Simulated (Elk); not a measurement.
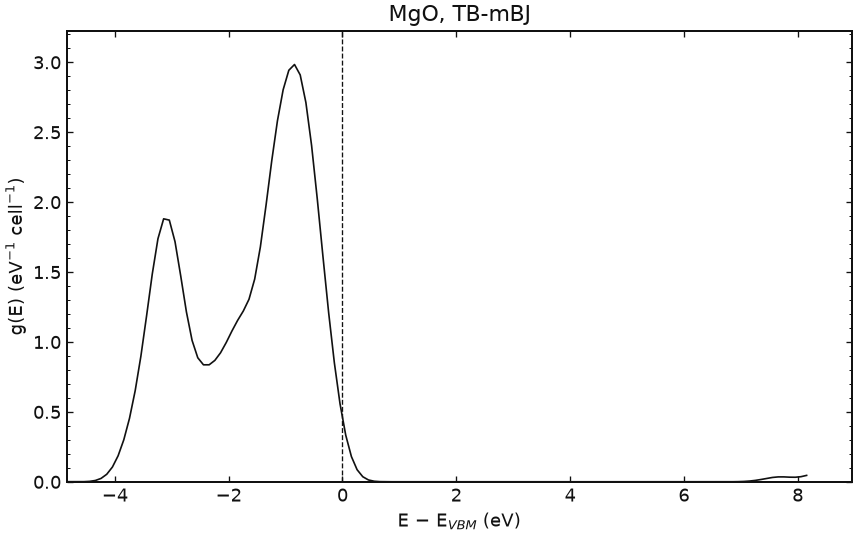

Density of states. Energies are counted from the top of the valence band. The DOS curve is built from the levels of the k mesh with Gaussians 0.55 eV wide, which also blur the band edges; ripples of that width can come from the mesh.

System: rocksalt MgO, space group Fm-3m, 2 atoms in the primitive cell.

```
Mg O
1.0
     0.00000    2.09700    2.09700
     2.09700    0.00000    2.09700
     2.09700    2.09700    0.00000
Mg O
1 1
Direct
  0.00000 0.00000 0.00000
  0.50000 0.50000 0.50000
```

Level of theory: TB-mBJ, all-electron APW+lo, no spin polarisation, no spin-orbit coupling, 11×11×11 k mesh, Fermi-Dirac smearing of 0.05 eV; code Elk.

Question: Is there a gap at the Fermi level, and how wide?

Answer: There is a gap; over the k points computed it is 7.16 eV (direct to within 0.02 eV).

Question: Where is the tallest peak of the filled states in the window?

Answer: Within the window shown, the tallest peak of the filled states lies 0.8 eV under the valence-band top, at about 3 states per eV and cell.

This is a model potential without an energy functional, so only levels have meaning. The cell is a database's computed one.

Run time: the TB-mBJ band structure behind this (2 atoms in its input) needed 25 s of wall time on 4 threads of Arm Neoverse V2. Launch command: `OMP_NUM_THREADS=4 elk`. The host was shared with other jobs.
